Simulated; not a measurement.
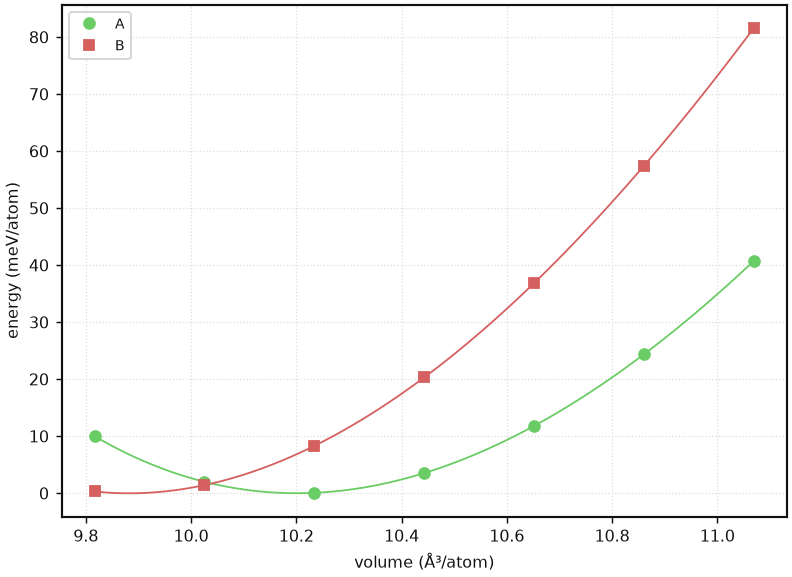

The figure compares two calculations of the energy against volume, each curve from its own zero. The first is for NiO₂, space group P-3m1 (No. 164).

The cell holds 3 atoms.

Computed with an electronic-structure code: all-electron LAPW DFT, collinear spins; energies at scaled volumes of the given cell, shape and fractions fixed, counted from the fit's minimum, third-order Birch-Murnaghan fit. Level: LDA, collinear spin.

k mesh 11×11×6; occupations Fermi–Dirac; smearing width 0.05 eV; potentials all electron LAPW, scalar relativistic; program settings basis error eV/atom 0.002.

In the second, the level changes from LDA to PBEsol.

### Which of A and B is the second calculation, and what did the change do?

A. The equilibrium volume rises from 9.88 to 10.20 Å³/atom (+3.2 %) and the bulk modulus falls from 227 to 206 GPa (−9.3 %).

For both, limits of the calculation: the program warns: seeded moment not kept; the atomic fractions, and in a volume scan the shape, are frozen while scaling, which makes layered, chain and framework solids too stiff.

V0 and the bulk modulus come from third-order Birch–Murnaghan fits.

Wall-clock times with 3 atoms in the input: LDA equation of state, 3.5 min; PBEsol equation of state, 3.6 min. They ran on 4 threads of Intel Xeon at 2.7 GHz. The times give a sense of scale, and aren't a controlled comparison. The hosts were shared, and the program was a development build.
